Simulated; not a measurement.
# Geometry relaxation, with input and output: Sn$_{16}$HSe$_{16}$ (charge −1) (part 4 of 4)

The same run, continued: Sn$_{16}$HSe$_{16}$ (defect cell, 33 atoms in the cell, total charge −1); DFT PBE, scalar-relativistic, plane waves, PAW, no spin polarisation; cutoff 420 eV, 2×2×2 k-mesh, Gaussian smearing of 0.01 eV. The structure derives from a Materials Project entry. It belongs to a series of runs on one base structure; here: H interstitial, charge -1, atoms relaxed at the host's cell.

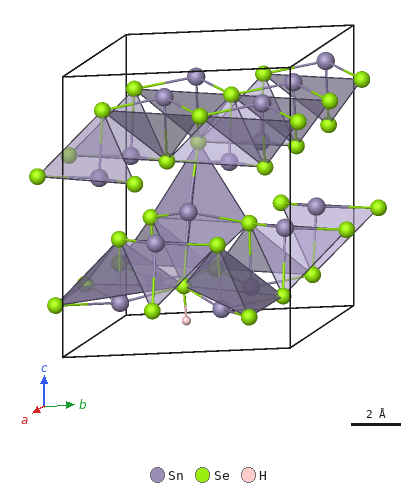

Fig. 1: The geometry at step 8 of the log (polyhedral view of the cell of the calculation, seen slightly off an axis; polyhedra are completed across the faces of the cell).

Trajectory as extended XYZ, continued:
```
33
Lattice="0.0000 0.0000 9.1346 0.0000 8.4108 -4.5673 -11.7848 0.0000 0.0000" Properties=species:S:1:pos:R:3:forces:R:3 step=6 energy=-183912.24948
Sn   -4.8074    3.1613    1.6224   -0.0200   0.0005   0.0060
Sn   -4.4392    3.1603    6.3654    0.0050   0.0003   0.0072
Sn   -4.4502    7.3673    1.8251   -0.0089  -0.0053   0.0039
Sn   -4.4488    7.3651   -2.7406   -0.0107   0.0051   0.0053
Sn   -1.3877    0.9815    4.2084   -0.0020  -0.0053  -0.0130
Sn   -1.4038    1.0857   -0.4367    0.0021   0.0021  -0.0021
Sn   -1.3894    5.3372    4.2103   -0.0001   0.0083  -0.0134
Sn   -1.4015    5.2345   -0.4354    0.0049  -0.0008  -0.0012
Sn   -7.3013    1.0481    2.8230    0.0109   0.0020  -0.0059
Sn   -7.2572    1.0484    7.3447   -0.0010  -0.0036   0.0024
Sn   -7.3040    5.2735    2.8245    0.0126  -0.0025  -0.0057
Sn   -7.2557    5.2735   -1.7901   -0.0020   0.0041   0.0024
Sn  -10.2833    3.1613    0.4770    0.0029  -0.0020   0.0087
Sn  -10.3422    3.1610    5.1339    0.0043   0.0008  -0.0156
Sn  -10.3201    7.3523    0.5527   -0.0020   0.0001   0.0010
Sn  -10.3226    7.3808    5.1224   -0.0004  -0.0010   0.0032
Se  -10.0258    1.0788    2.4013   -0.0091   0.0037  -0.0012
Se  -10.0175    1.0588    7.0009   -0.0016  -0.0077   0.0017
Se  -10.0272    5.2429    2.4006   -0.0086  -0.0028   0.0001
Se  -10.0171    5.2630   -2.1330   -0.0020   0.0083   0.0003
Se   -4.1230    1.0472    4.5114    0.0013  -0.0034  -0.0057
Se   -4.1567    1.0450   -0.0955    0.0014   0.0022   0.0038
Se   -4.1241    5.2744    4.5122    0.0010   0.0024  -0.0060
Se   -4.1552    5.2772   -0.0957   -0.0011  -0.0012   0.0030
Se   -7.4865    3.1606    0.1288   -0.0089  -0.0015   0.0137
Se   -7.5738    3.1606    4.7276    0.0001   0.0002   0.0006
Se   -7.5648    7.3615    0.1411    0.0035  -0.0017  -0.0050
Se   -7.5664    7.3709    4.7088    0.0022   0.0029  -0.0027
Se   -1.8663    3.1620    2.3077   -0.0165  -0.0024  -0.0024
Se   -1.6726    3.1615    6.7711   -0.0080  -0.0019   0.0125
Se   -1.6727    7.4029    2.2391    0.0088   0.0033   0.0029
Se   -1.6702    7.3284   -2.3282    0.0077  -0.0033   0.0029
H   -12.1540    3.1579    1.8354    0.0344   0.0002  -0.0017
33
Lattice="0.0000 0.0000 9.1346 0.0000 8.4108 -4.5673 -11.7848 0.0000 0.0000" Properties=species:S:1:pos:R:3:forces:R:3 step=7 energy=-183912.25019
Sn   -4.7973    3.1618    1.6382   -0.0347   0.0002  -0.0114
Sn   -4.4356    3.1598    6.3671    0.0033   0.0012  -0.0008
Sn   -4.4514    7.3681    1.8277   -0.0032  -0.0039  -0.0033
Sn   -4.4509    7.3647   -2.7372   -0.0046   0.0023  -0.0032
Sn   -1.3896    0.9833    4.1958    0.0010  -0.0052  -0.0170
Sn   -1.4074    1.0867   -0.4310    0.0013   0.0064  -0.0072
Sn   -1.3926    5.3397    4.2022    0.0035   0.0030  -0.0212
Sn   -1.4039    5.2341   -0.4300    0.0028  -0.0047  -0.0077
Sn   -7.2982    1.0478    2.8165    0.0057   0.0039   0.0027
Sn   -7.2641    1.0523    7.3448    0.0033  -0.0071   0.0049
Sn   -7.3011    5.2731    2.8179    0.0074  -0.0039   0.0043
Sn   -7.2627    5.2694   -1.7896    0.0024   0.0069   0.0047
Sn  -10.2841    3.1594    0.4867   -0.0042   0.0016   0.0017
Sn  -10.3373    3.1619    5.1253    0.0016  -0.0021  -0.0077
Sn  -10.3193    7.3508    0.5526   -0.0023   0.0029   0.0021
Sn  -10.3208    7.3815    5.1207   -0.0014  -0.0027   0.0032
Se  -10.0267    1.0773    2.4049   -0.0039   0.0012   0.0001
Se  -10.0217    1.0569    6.9986   -0.0017   0.0006  -0.0064
Se  -10.0278    5.2432    2.4055   -0.0042  -0.0029  -0.0028
Se  -10.0215    5.2649   -2.1366   -0.0016   0.0013  -0.0035
Se   -4.1228    1.0463    4.5077   -0.0026   0.0003   0.0013
Se   -4.1598    1.0460   -0.0912    0.0032   0.0021   0.0096
Se   -4.1251    5.2748    4.5091   -0.0041  -0.0008   0.0020
Se   -4.1577    5.2766   -0.0919    0.0022  -0.0016   0.0094
Se   -7.4937    3.1602    0.1357    0.0083  -0.0011   0.0116
Se   -7.5689    3.1601    4.7241   -0.0049   0.0010  -0.0039
Se   -7.5643    7.3610    0.1379    0.0023  -0.0027  -0.0044
Se   -7.5650    7.3712    4.7056    0.0007   0.0030  -0.0026
Se   -1.8668    3.1626    2.2889    0.0259  -0.0001   0.0182
Se   -1.6731    3.1614    6.7776   -0.0062  -0.0016   0.0098
Se   -1.6715    7.4079    2.2372    0.0011  -0.0024   0.0078
Se   -1.6692    7.3226   -2.3323    0.0004   0.0043   0.0118
H   -12.1368    3.1579    1.8522    0.0031   0.0005  -0.0022
33
Lattice="0.0000 0.0000 9.1346 0.0000 8.4108 -4.5673 -11.7848 0.0000 0.0000" Properties=species:S:1:pos:R:3:forces:R:3 step=8 energy=-183912.24262 accepted=F
Sn   -4.8302    3.1607    1.6285    0.0704  -0.0017   0.0683
Sn   -4.4366    3.1651    6.3613    0.0053  -0.0091  -0.0106
Sn   -4.4528    7.3697    1.8226   -0.0156   0.0141   0.0080
Sn   -4.4566    7.3578   -2.7432    0.0010  -0.0041   0.0090
Sn   -1.3852    0.9848    4.1603   -0.0234   0.0039   0.0620
Sn   -1.4007    1.0891   -0.4397    0.0008   0.0192   0.0201
Sn   -1.3778    5.3370    4.1444   -0.0415  -0.0031   0.0725
Sn   -1.3972    5.2304   -0.4408   -0.0082  -0.0190   0.0224
Sn   -7.3011    1.0467    2.8197    0.0159   0.0038   0.0064
Sn   -7.2568    1.0482    7.3627   -0.0156   0.0150  -0.0171
Sn   -7.2989    5.2803    2.8283    0.0143  -0.0106  -0.0092
Sn   -7.2607    5.2680   -1.7725   -0.0107  -0.0140  -0.0131
Sn  -10.2993    3.1605    0.5037    0.0509  -0.0042  -0.0290
Sn  -10.3341    3.1605    5.0947   -0.0187   0.0026   0.0400
Sn  -10.3224    7.3540    0.5541   -0.0007   0.0085  -0.0086
Sn  -10.3263    7.3790    5.1280   -0.0066  -0.0051  -0.0049
Se  -10.0341    1.0760    2.4156    0.0039  -0.0044  -0.0066
Se  -10.0190    1.0633    6.9780    0.0170  -0.0041   0.0220
Se  -10.0314    5.2459    2.4092    0.0050   0.0083   0.0069
Se  -10.0230    5.2586   -2.1511    0.0163  -0.0039   0.0122
Se   -4.1266    1.0521    4.5049    0.0254  -0.0101   0.0093
Se   -4.1566    1.0457   -0.0776    0.0120  -0.0203  -0.0275
Se   -4.1231    5.2710    4.5015    0.0408   0.0146   0.0097
Se   -4.1566    5.2726   -0.0785    0.0207   0.0200  -0.0318
Se   -7.4938    3.1556    0.1608   -0.0585   0.0116  -0.0536
Se   -7.5730    3.1633    4.7161    0.0146  -0.0052   0.0057
Se   -7.5627    7.3572    0.1347   -0.0194   0.0052   0.0177
Se   -7.5659    7.3763    4.7118   -0.0170  -0.0044   0.0060
Se   -1.8579    3.1579    2.2822   -0.0300   0.0098  -0.0320
Se   -1.6792    3.1586    6.7893   -0.0041   0.0089  -0.0232
Se   -1.6699    7.4140    2.2390    0.0001   0.0079  -0.0437
Se   -1.6719    7.3238   -2.3147   -0.0058  -0.0256  -0.0696
H   -12.1072    3.1617    1.9072   -0.0387  -0.0044  -0.0178
33
Lattice="0.0000 0.0000 9.1346 0.0000 8.4108 -4.5673 -11.7848 0.0000 0.0000" Properties=species:S:1:pos:R:3:forces:R:3 step=9 energy=-183912.25094
Sn   -4.8073    3.1617    1.6375    0.0017   0.0002  -0.0002
Sn   -4.4360    3.1607    6.3652   -0.0032  -0.0001   0.0037
Sn   -4.4541    7.3679    1.8280    0.0010  -0.0028   0.0005
Sn   -4.4540    7.3640   -2.7373    0.0012   0.0027   0.0013
Sn   -1.3895    0.9804    4.1882    0.0035  -0.0058  -0.0013
Sn   -1.4038    1.0905   -0.4344   -0.0012  -0.0011  -0.0016
Sn   -1.3896    5.3408    4.1893    0.0029   0.0056  -0.0004
Sn   -1.4005    5.2308   -0.4339   -0.0013   0.0012  -0.0005
Sn   -7.2973    1.0487    2.8189   -0.0011   0.0004   0.0017
Sn   -7.2616    1.0498    7.3489    0.0009  -0.0012   0.0004
Sn   -7.2987    5.2732    2.8215   -0.0021  -0.0008   0.0010
Sn   -7.2613    5.2714   -1.7857    0.0015   0.0010   0.0000
Sn  -10.2851    3.1601    0.4864    0.0034   0.0004   0.0025
Sn  -10.3383    3.1609    5.1201   -0.0033   0.0001  -0.0019
Sn  -10.3219    7.3529    0.5525   -0.0002  -0.0018   0.0021
Sn  -10.3244    7.3796    5.1226   -0.0001   0.0011   0.0018
Se  -10.0273    1.0776    2.4053    0.0002  -0.0001  -0.0018
Se  -10.0202    1.0579    6.9944   -0.0002   0.0011   0.0011
Se  -10.0275    5.2435    2.4043    0.0007   0.0002  -0.0022
Se  -10.0208    5.2634   -2.1395   -0.0001  -0.0005   0.0013
Se   -4.1236    1.0458    4.5093   -0.0003   0.0026  -0.0045
Se   -4.1564    1.0464   -0.0862   -0.0020   0.0001   0.0002
Se   -4.1236    5.2757    4.5101   -0.0013  -0.0029  -0.0053
Se   -4.1548    5.2757   -0.0872   -0.0019   0.0003   0.0007
Se   -7.4928    3.1598    0.1389   -0.0014   0.0000  -0.0008
Se   -7.5711    3.1607    4.7235    0.0018  -0.0004  -0.0003
Se   -7.5656    7.3608    0.1378    0.0003   0.0003  -0.0012
Se   -7.5676    7.3718    4.7070    0.0006   0.0000  -0.0015
Se   -1.8624    3.1620    2.2922   -0.0021  -0.0004  -0.0054
Se   -1.6757    3.1611    6.7783    0.0008  -0.0009   0.0026
Se   -1.6723    7.4104    2.2372    0.0011  -0.0002   0.0027
Se   -1.6711    7.3212   -2.3298    0.0011   0.0014   0.0028
H   -12.1323    3.1582    1.8570   -0.0009   0.0001   0.0027
```

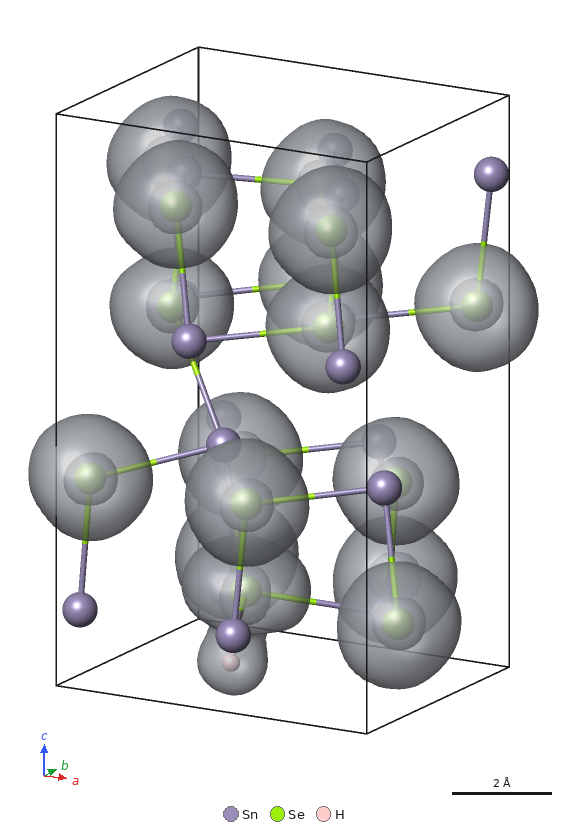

Fig. 2: Isosurface of the electron localisation function at 0.65 (grey), seen slightly off an axis. Core shells and regions of very low density are left out. Sticks mark near contacts. The outline is the calculation cell. Values along some short contacts: Sn–Se (2.75 Å): the ELF is about 0.55 at the midpoint; a polar contact without a shared pair, in a metal. The plotted fields are those of the smooth pseudo-waves, so they aren't physical inside the PAW spheres.

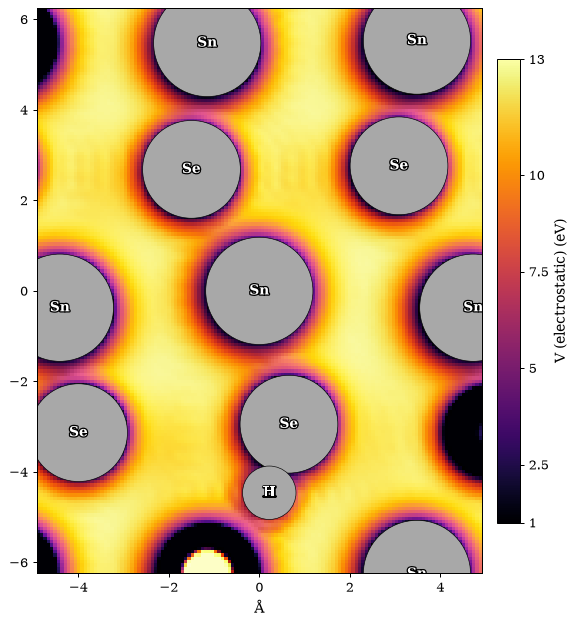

Fig. 3: Electrostatic potential (local pseudopotential plus Hartree) felt by an electron on the (010) plane of the calculation cell. Grey discs, where drawn, cover atomic cores. Atoms in the plane: Sn, Se and H. Outside the cores the potential energy rises away from the atoms and is highest about 2.2 Å from the nearest atoms; outside the discs it spans about 11 eV, and its zero is arbitrary.

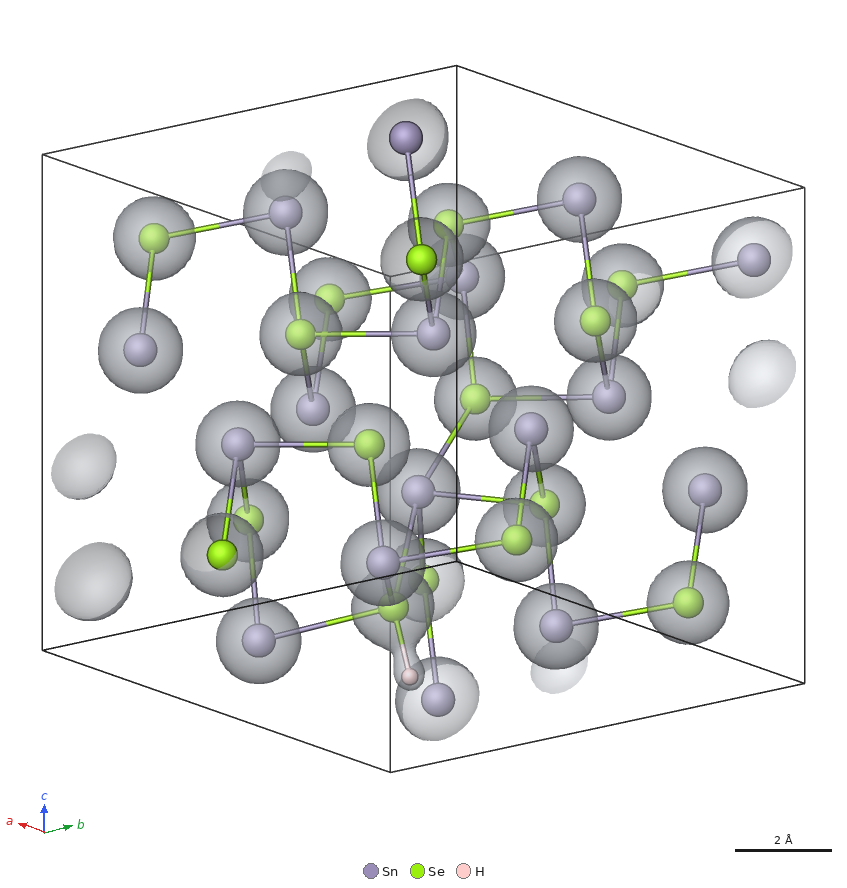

Fig. 4: Isosurface of the valence electron density at 0.8 e/Å³ (grey), seen at an oblique angle. Sticks mark near contacts. The outline is the calculation cell. At this value the density breaks into separate islands; it holds about 70 % of the electrons treated as valence (semicore included). It is pinched off along the Sn–Se (2.75 Å), Sn–Se (2.80 Å) and Sn–Se (2.84 Å) contacts. On the grid the lowest density along these lines, outside the cores, is 0.94 e/Å³ (Se–H, 1.58 Å), 0.35 e/Å³ (Sn–Se, 2.75 Å), 0.33 e/Å³ (Sn–Se, 2.80 Å) and 0.3 e/Å³ (Sn–Se, 2.84 Å).

Key numbers:

- outcome: converged
- electrons treated: 482
- free energy: −183912.2509 eV
- Fermi energy: 9.147 eV
- gap on the k-point mesh: none (metallic)
- final volume: 905.41 Å³
- largest force (length of the vector) at the end: 0.007 eV/Å
- wall time: 3.7 min (CPU time 15 min)
- peak memory: 5.4 GiB

Remarks:

The cell is charged and computed with a neutralising background, so its energy and pressure depend on the cell and aren't those of a real crystal.

Hardware: 4 threads of Intel Xeon 6975P-C (Granite Rapids). The machine was shared, and the program was a development build.
